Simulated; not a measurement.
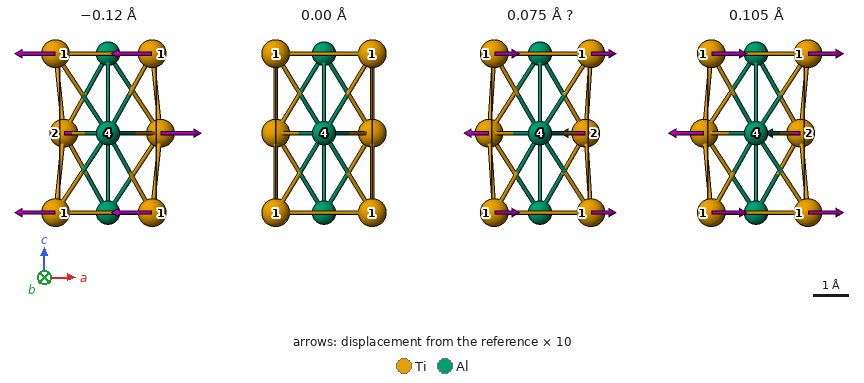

A crystal of TiAl (P4/mmm): a normal mode of wave vector (0, 1/2, 1/2) of the primitive cell, folded into a doubled cell, is frozen in with the cell fixed, the amplitude being the largest displacement of an atom. A ball-and-stick model of the cell of the calculation, seen along the b axis. Purple arrows: displacements from the reference.

Level of theory: DFT PBEsol, scalar-relativistic, plane waves, PAW. Settings: plane-wave cutoff 420 eV; k-point mesh 22 × 14 × 14; occupations gaussian; smearing width 0.15 eV; no spin polarisation. Energies (free energies at the smearing named) are counted from the relaxed crystal.

```tsv
largest displacement (Å)	energy change (meV/cell)
−0.120	69.2
−0.060	17.4
0.000	0.0
0.015	1.1
0.030	4.3
0.045	9.8
0.075	?
0.090	39.0
0.105	53.0
```

**One row is withheld. What is its energy?**

A straight line between the two neighbours gives 29.3 meV/cell. A cubic through the four nearest rows (0.030, 0.045, 0.090, 0.105) gives, with Lagrange weights, (−0.2000)(4.3) + (0.5000)(9.8) + (1.0000)(39.0) + (−0.3000)(53.0) = 27.1 meV/cell. The calculation gives 27.1 meV/cell, so the cubic is right to the digits shown and the straight line 2.2 meV/cell too high, as the curve bends upwards here.

The whole profile:

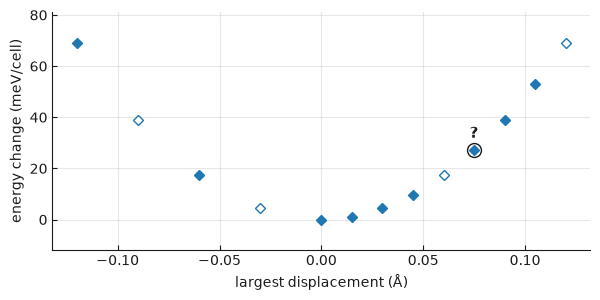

Wall time of the runs, where recorded: PBEsol single point (9 runs, 4 atoms), 25 to 41 s each; PBEsol phonon run, 4 min. They ran on 2 threads of Intel Xeon Platinum 8259CL (Skylake/Cascade Lake). Launch command: `dft run input.yaml --threads 2 --pin off --max-ram 5120MiB --backend cpu --events-out ev --progress --plain --runs-dir out`. The times give a sense of scale, and aren't a controlled comparison. The hosts were shared, and the program was a development build.
